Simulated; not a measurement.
Consider C.

```
C
1.0
     4.20655    0.00000    0.00000
     0.00000    8.66743    0.00000
     0.00000    0.00000    2.48566
C
16
Direct
  0.31494 0.66665 0.00000
  0.81494 0.16665 0.00000
  0.18506 0.83335 0.00000
  0.68506 0.33335 0.00000
  0.18506 0.16665 0.00000
  0.68506 0.66665 0.00000
  0.31494 0.33335 0.00000
  0.81494 0.83335 0.00000
  0.31532 0.91076 0.50000
  0.81532 0.41076 0.50000
  0.18468 0.58924 0.50000
  0.68468 0.08924 0.50000
  0.18468 0.41076 0.50000
  0.68468 0.91076 0.50000
  0.31532 0.08924 0.50000
  0.81532 0.58924 0.50000
```

Space group Cmmm; a cell that goes back to a database of computed crystals (as listed there, or changed since), not necessarily the ambient phase.

All numbers below come from DFT LDA, scalar-relativistic, plane waves, PAW.

Q: What can the converged valence pseudo-density and electron localisation function tell about the bonding?

A: C–C (1.54 Å): ρ is about 1.6 e/Å³ halfway; the ELF peaks at about 0.95 between the atoms: localised, covalent bonding.
C–C (1.56 Å): the density is about 1.6 e/Å³ at the midpoint; the ELF peaks at about 0.95 between the atoms, as expected for a shared electron pair.

Q: Does the calculation give a band gap?

A: It is gapped, with a Kohn–Sham gap of 3.1 eV on the k-point mesh (the band edges may lie off the mesh, which would make the gap smaller).

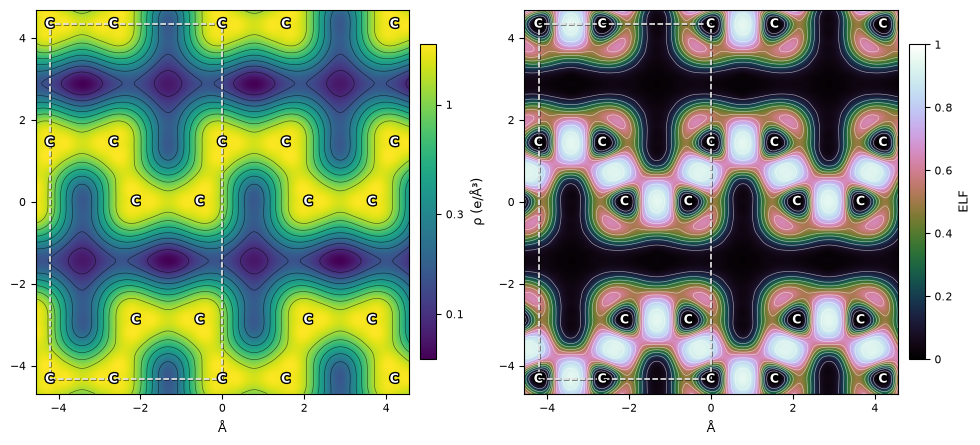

Computed valence pseudo-density and electron localisation function on the (001) plane of the conventional cell, in this order. 

The density is the valence pseudo-density of a PAW calculation; it isn't the true density close to the nuclei.

Timing: a run of the LDA single point behind this (8 atoms in its input) took 7.6 s (wall time) on 2 threads of Intel Xeon at 2.5 GHz (Skylake/Cascade Lake), with a peak memory of 0.37 GiB. Launch command: `dft run input.yaml --threads 2 --pin off --max-ram 5120MiB --backend cpu --events-out ev --progress --plain --runs-dir out`. The host was shared, and the program was a development build.
